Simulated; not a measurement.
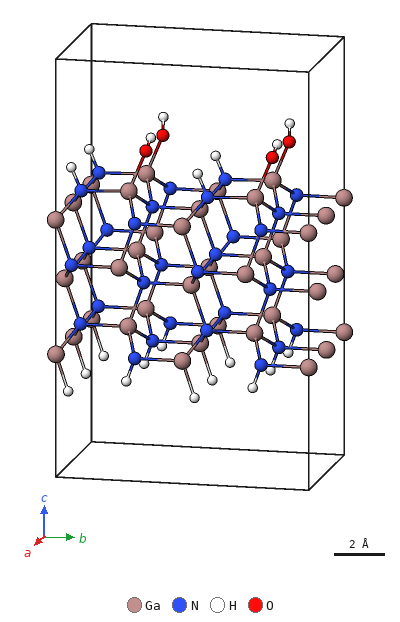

*The input geometry (ball-and-stick view of the 1 × 2 repeat of the cell, with the vacuum cut short, seen slightly off an axis).*

**Ga6H4N6O: single-point calculation (part 1 of 2)**

- system: Ga6H4N6O (slab, 34 atoms in the cell)
- method: DFT PBE+D3(BJ), scalar-relativistic, plane waves, PAW, no spin polarisation

The structure derives from an entry of the Crystallography Open Database. It belongs to a series of runs on one base structure; here: the slab at its places in the relaxed adsorbed structure. Figures and captions count atoms from 1; the log counts them from 0 in places.

**The program's output**
```
Engine: dft, x86_64-unknown-linux-gnu
Pseudopotentials: kind: paw
Pseudopotential: Ga, paw, valence charge 13, recommended cutoff 420 eV (normal), Ga.paw
Pseudopotential: N, paw, valence charge 5, recommended cutoff 420 eV (normal), N.paw
Pseudopotential: H, paw, valence charge 1, recommended cutoff 420 eV (normal), H.paw
Pseudopotential: O, paw, valence charge 6, recommended cutoff 420 eV (normal), O.paw
Functional definition: PBE
  parameter kappa = 0.804
  parameter beta = 0.06672455060314922
  exchange = pbe_x(kappa = kappa, mu = beta*pi^2/3)
  correlation = pbe_c(beta = beta)
Crystal: 34 atoms, lattice volume = 1009.526 Å³
Basis set: ecut = 420 eV, 19773 PW (Γ), exchange–correlation on 90×72×432 points (8 copies of the dense FFT grid, shifted against one another)
Bands: 152, of which v1, the nominal top of the filled ones, is band 118 counted from 1 (117 counted from 0)
Symmetry: 1 space group operations
Space group: P1 (ITA 1), of the structure as read, at distance tolerance 1.0e-4 Å
k-points: 5 of 9 (time reversal used)
Non-local potential: Ga, projectors of the file, l = 0: 2, l = 1: 2, l = 2: 3, l = 3: 1
Non-local potential: N, projectors of the file, l = 0: 2, l = 1: 2, l = 2: 1
Non-local potential: H, projectors of the file, l = 0: 2, l = 1: 1
Non-local potential: O, projectors of the file, l = 0: 2, l = 1: 2, l = 2: 1
PAW form: soft (Blöchl's): semilocal exchange-correlation on the pseudo side does not see the compensation charge
PAW one-centre angular grid: Ga, 590 points (default); XC on 64 Gauss nodes
PAW one-centre angular grid: N, 110 points (default); XC on 64 Gauss nodes
PAW one-centre angular grid: H, 110 points (default); XC on 64 Gauss nodes
PAW one-centre angular grid: O, 110 points (default); XC on 64 Gauss nodes
Initial density: superposition of atomic densities (neutral atoms: chi_scale 0, normalization atom), corrected by the library's trained network
Initial wavefunctions: pseudopotential atomic-orbital guess
Functional: x = pbe(κ = 0.804, μ = 0.2195149727645171), c = pbe(β = 0.06672455060314922)
SCF iter   1: F=—  HF=-51283.094167 eV  |F-HF|=—  |Δ(HF+E_count)|=         —  Δρ=1.73e-3  dr2=1.20e-1  ethr=1.77e-3  p=0.009 e·Å  D=1.64e-3 V/Å  ΔV_dip=-0.05 eV  dr2_dipole=8.52e-3  V_vac-E_F(+/−)=4.55/4.60 eV  ⟨swp⟩=6.4  Hψ=3150  notcnv=0  defer=93
efield: sawtooth ramp at fractional position 0.9118 (placed from the atoms, in the widest stretch of the axis that holds none; the zero of the levels goes with the place), width 0.0400; the density the first Hamiltonian is built on has a dipole p = 0.009 e·Å; the dipole correction subtracts the counter field D = 1.64e-3 V/Å, which shifts the + side's vacuum level by -0.05 eV against the − side's; the planar-averaged density in the ramp window peaks in size at 2.4e-6 e/Å³
preconditioner: auto → Resta (q_TF=auto, 2.141 Å⁻¹)  ε∞=2.2  [insulator: Δε(μ)=2.680 eV  Ē_g=16.338 eV  σ=0.050 eV  W_gap=1.00  n_scr=170 (ndim 8)  ℏωp=18.0 eV  f_vac=0.640  D(μ)=0.00/eV (n_scr^D=0)  ε∞_Penn≈2.2  vacuum switching on, ρ_ref=1.9e-2 e/Å³]
SCF iter   2: F=—  HF=-51283.078798 eV  |F-HF|=—  |Δ(HF+E_count)|=   1.54e-2  Δρ=1.19e-3  dr2=1.16e-2  ethr=5.09e-5  p=-0.065 e·Å  D=-1.16e-2 V/Å  ΔV_dip=0.35 eV  dr2_dipole=1.60e-4  V_vac-E_F(+/−)=5.01/4.66 eV  ⟨swp⟩=2.0  Hψ=1119  notcnv=0  defer=145
SCF iter   3: F=—  HF=-51283.077885 eV  |F-HF|=—  |Δ(HF+E_count)|=   9.13e-4  Δρ=3.60e-4  dr2=1.11e-3  ethr=4.92e-6  p=-0.057 e·Å  D=-1.02e-2 V/Å  ΔV_dip=0.31 eV  dr2_dipole=2.38e-5  V_vac-E_F(+/−)=4.99/4.68 eV  ⟨swp⟩=2.0  Hψ=1205  notcnv=0  defer=145
SCF iter   4: F=—  HF=-51283.078480 eV  |F-HF|=—  |Δ(HF+E_count)|=   5.95e-4  Δρ=1.86e-4  dr2=2.27e-4  ethr=4.71e-7  p=-0.061 e·Å  D=-1.10e-2 V/Å  ΔV_dip=0.33 eV  dr2_dipole=1.67e-6  V_vac-E_F(+/−)=5.02/4.69 eV  ⟨swp⟩=2.0  Hψ=1208  notcnv=0  defer=145
SCF iter   5: F=—  HF=-51283.078772 eV  |F-HF|=—  |Δ(HF+E_count)|=   2.91e-4  Δρ=6.28e-5  dr2=4.56e-5  ethr=9.63e-8  p=-0.064 e·Å  D=-1.15e-2 V/Å  ΔV_dip=0.35 eV  dr2_dipole=3.56e-7  V_vac-E_F(+/−)=5.04/4.69 eV  ⟨swp⟩=2.6  Hψ=1227  notcnv=0  defer=145
SCF iter   6: F=—  HF=-51283.078966 eV  |F-HF|=—  |Δ(HF+E_count)|=   1.95e-4  Δρ=1.76e-5  dr2=2.56e-6  ethr=1.93e-8  p=-0.064 e·Å  D=-1.14e-2 V/Å  ΔV_dip=0.35 eV  dr2_dipole=1.32e-8  V_vac-E_F(+/−)=5.04/4.69 eV  ⟨swp⟩=2.0  Hψ=1345  notcnv=0  defer=145
SCF iter   7: F=—  HF=-51283.078969 eV  |F-HF|=—  |Δ(HF+E_count)|=   3.02e-6  Δρ=7.74e-6  dr2=5.89e-7  ethr=1.09e-9  p=-0.064 e·Å  D=-1.14e-2 V/Å  ΔV_dip=0.35 eV  dr2_dipole=1.11e-9  V_vac-E_F(+/−)=5.04/4.69 eV  ⟨swp⟩=2.8  Hψ=1191  notcnv=0  defer=145
SCF iter   8: F=-51283.078970 eV  HF=-51283.078970 eV  |F-HF|=6.11e-8  |Δ(HF+E_count)|=   5.41e-7  Δρ=2.09e-6  dr2=5.04e-8  ethr=4.24e-11  p=-0.064 e·Å  D=-1.14e-2 V/Å  ΔV_dip=0.35 eV  dr2_dipole=2.77e-9  V_vac-E_F(+/−)=5.04/4.69 eV  ⟨swp⟩=20.0  Hψ=5236  notcnv=0
SCF 1 converged in 8 iterations: F = -51283.078970 eV  dr2 = 5.04e-8
  greatest PAW one-centre occupation: 0.996 electrons in one spin orbital (limit 2), on the Ga atom at site 21 (counted from 0), in its partial waves of l = 2
SCF converged after 8 iterations
Free energy (F): -51283.078970 eV
Harris-Foulkes:  -51283.078970 eV  (|F-HF|=6.11e-8)
Internal energy: -51283.078970 eV  (E = F + TS)
E sigma→0 (E₀):  -51283.078970 eV
Fermi energy:    -0.237246 eV
Dipole field:    D = -0.011412 V/Å  (p = -0.063665 e·Å, saw-weighted, corrected)
Work function:   Φ+ = 5.0371 eV   Φ− = 4.6912 eV
Levels:          The Fermi level and band energies are counted from a zero that moves with the ramp; work functions are not
--- Per-component energies (eV) ---
  E_band       = -2626.583578
  E_kinetic    = 3423.448914
  E_local      = -399893.541607  (includes V_loc(G=0)·N_el)
  E_nonlocal   = 5800.501740
  E_hartree    = 197626.867067
  E_xc         = -1760.663976
  E_vxc        = -1884.423438  (∫ρ·V_xc dr)
  E_paw        = -25765.487147  (= ΣΔE_a)
  E_vpaw       = -5325.925307  (= ΣTr[D̂ρ^β])
  E_aug_tail   = -0.004359  (compensation charges beyond the density's cutoff)
  E_efield     = 0.000363  (sawtooth field / dipole correction)
  E_vefield    = -0.357779  (∫n·V_field dr)
  E_ewald      = 169291.028011
  E_disp       = -5.227976  (pairwise vdW)
  E_smearing   = -0.000000  (= −TS)
  E_closure    = -0.000000  (closes the sum)
  Σ components = -51283.078970   (vs F -51283.078970, Δ=0.00e0)
--- Forces (eV/Å), atoms counted from 1 ---
  atom   1  Ga    -0.00209151     0.58895410    -0.94690584
  atom   2  Ga     0.00213877     0.58826745    -0.94875718
  atom   3  N      0.00106804    -0.04899575     0.54379634
  atom   4  N     -0.00118047    -0.04992789     0.53401178
  atom   5  Ga     0.01600374    -0.52038727    -0.00563353
  atom   6  Ga    -0.01560176    -0.52043866    -0.00132204
  atom   7  N      0.00256675    -0.13996194     0.64120905
  atom   8  N     -0.00289620    -0.14054317     0.63347663
  atom   9  Ga     0.01242719     0.16913030    -0.03724887
  atom  10  Ga    -0.01230190     0.16312924    -0.05309359
  atom  11  N      0.05201884    -0.04630089    -0.17947028
  atom  12  N     -0.04992479    -0.04659323    -0.19165897
  atom  13  Ga     0.00624224     0.00859908     0.00668260
  atom  14  Ga    -0.00104256     0.01160222     0.00756012
  atom  15  N     -0.00039258     0.00239639    -0.00005756
  atom  16  N     -0.00098865     0.00337222     0.01345792
  atom  17  Ga    -0.03070522    -0.03287085    -0.05040714
  atom  18  Ga     0.03266566    -0.03791015    -0.00163852
  atom  19  N      0.02150150    -0.00172081    -0.03573101
  atom  20  N     -0.02278727     0.00136984    -0.03965685
  atom  21  Ga     0.02361505     0.07344673    -0.03300406
  atom  22  Ga    -0.03448376     0.06774313     0.12682403
  atom  23  N     -0.07144378     0.01929138     0.07945666
  atom  24  N      0.06836798    -0.00164713     0.05805626
  atom  25  H      0.00000354     0.00019515     0.00030003
  atom  26  H     -0.00001614     0.00024706     0.00053632
  atom  27  H      0.00014121     0.00035830    -0.00040264
  atom  28  H     -0.00009718     0.00028549    -0.00038775
  atom  29  O     -0.09313292    -0.04403075    -0.01449751
  atom  30  O      0.03383651    -0.01398813    -0.14301613
  atom  31  H     -0.01951660     0.03910449     0.01459304
  atom  32  H      0.05070389    -0.01271969     0.02671830
  atom  33  H      0.07203017    -0.04545237    -0.03200136
  atom  34  H     -0.03673867    -0.03398213     0.02820988
  max |Σ_I F_I| component: 2.18e-5 eV/Å
--- Band table (eV; the first three rows and the last of 5) ---
  k-point 0: bands = ["-19.6887", "-19.1721", "-17.4521", "-17.2978", "-17.0241", "-16.8901", "-16.8388", "-16.4511", "-16.4446", "-16.4410", "-16.3921", "-16.3406", "-16.2880", "-16.2101", "-14.9488", "-14.9043", "-14.8992", "-14.8983", "-14.8869", "-14.8718", "-14.8710", "-14.8531", "-14.8515", "-14.8480", "-14.8299", "-14.8161", "-14.8086", "-14.7923", "-14.7840", "-14.7784", "-14.7620", "-14.7438", "-14.7419", "-14.7187", "-14.7081", "-14.6840", "-14.6826", "-14.6729", "-14.6696", "-14.6639", "-14.6579", "-14.6485", "-14.6344", "-14.6210", "-14.6066", "-14.5987", "-14.5851", "-14.5797", "-14.5540", "-14.5521", "-14.5392", "-14.5319", "-14.5271", "-14.5257", "-14.4155", "-14.3956", "-14.3941", "-14.3813", "-14.3653", "-14.3350", "-14.3150", "-14.2979", "-14.2630", "-14.2539", "-14.1138", "-13.8880", "-13.8420", "-13.4667", "-13.4355", "-13.4176", "-13.0945", "-13.0718", "-12.6972", "-12.6453", "-8.1971", "-7.9730", "-7.9287", "-7.8831", "-7.6893", "-7.5965", "-7.5053", "-7.2821", "-7.1851", "-7.0107", "-6.5993", "-6.5729", "-6.4739", "-6.0037", "-5.6672", "-5.6313", "-5.5356", "-5.4869", "-5.3206", "-5.1878", "-5.0279", "-4.6560", "-4.5329", "-4.0354", "-3.9874", "-3.8268", "-3.5133", "-3.4558", "-3.4255", "-3.3887", "-3.3478", "-3.0224", "-2.8855", "-2.8351", "-2.8123", "-2.5999", "-2.4310", "-2.2922", "-2.2313", "-1.9963", "-1.9197", "-1.8470", "-1.6700", "-1.6215", "1.1470", "2.4821", "2.9998", "3.4579", "3.7790", "3.9054", "3.9356", "4.1521", "4.2452", "4.2951", "4.3543", "4.4413", "4.5213", "4.6414", "4.6816", "4.9105", "5.1376", "5.2303", "5.2623", "5.4768", "5.6382", "5.9045", "6.0396", "6.1344", "6.2789", "6.3246", "6.5029", "6.6337", "6.7940", "6.8667", "7.0059", "7.0641", "7.1401", "7.2631"]
```

The PBE+D3(BJ) single point behind this (34 atoms in its input) needed 68 s of wall time on 4 threads of Intel Xeon at 2.5 GHz (Skylake/Cascade Lake), with a peak memory of 3.1 GiB. The command was `dft run input.yaml --threads 4 --pin off --max-ram 10240MiB --backend cpu --events-out ev --progress --plain --runs-dir out`. The host was shared with other jobs. The program was a development build.
